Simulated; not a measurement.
System: Ge (space group Fd-3m).

How it was computed, with an electronic-structure code: plane-wave DFT, no spin polarisation; energies at scaled volumes of the given cell, shape and fractions fixed, counted from the fit's minimum, third-order Birch-Murnaghan fit. All runs: no spin polarisation.

k mesh 8×8×8; occupations Fermi–Dirac; smearing width 0.05 eV; potentials built-in PAW.

Settings that differ: r2SCAN: density cutoff 2000 eV, wave cutoff 500 eV; LDA: density cutoff 1680 eV, wave cutoff 420 eV; PBE: density cutoff 1680 eV, wave cutoff 420 eV.

What does the calculation give for the pressure against volume, with one curve for each functional? The cases: r2SCAN; LDA; PBE.

The fitted equilibrium volumes, smallest first, are LDA 22.210, r2SCAN 22.832, PBE 23.920 Å³/atom. The fitted bulk moduli, smallest first, are PBE 57.7, LDA 70.2, r2SCAN 70.4 GPa. For r2SCAN, the pressure falls from 5.94 GPa at volume 21.28 Å³/atom to −3.06 GPa at 24.00 Å³/atom, and changes sign near 22.84 Å³/atom. For LDA, the pressure falls from 3.34 GPa at volume 21.28 Å³/atom to −4.58 GPa at 24.00 Å³/atom, and changes sign near 22.21 Å³/atom. For PBE, the pressure falls from 9.01 GPa at volume 21.28 Å³/atom to −0.21 GPa at 24.00 Å³/atom, and changes sign near 23.91 Å³/atom.

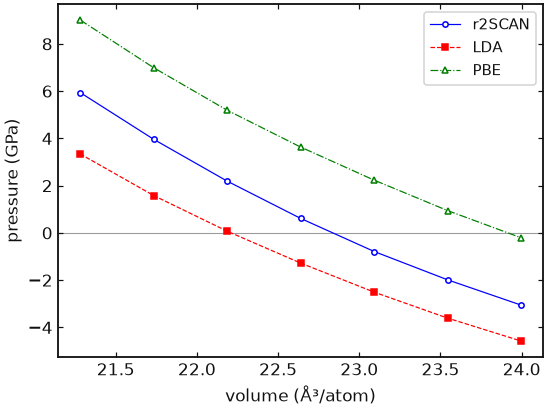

Keep in mind: the fit and the printed pressures may not fully agree, or the minimum may lie near the end of the range (PBE).

Wall time of the runs with 2 atoms in the input: PBE single point (7 runs), 0.82 to 1.1 s each; LDA single point (7 runs), 0.79 to 1 s each; r2SCAN single point (7 runs), 1.8 to 2.5 s each; PBE equation of state, 6.3 s; LDA equation of state, 6.4 s; r2SCAN equation of state, 15 s. They ran on 2 threads of Arm Neoverse V1. This isn't a like-for-like benchmark. The hosts were shared, and the program was a development build.
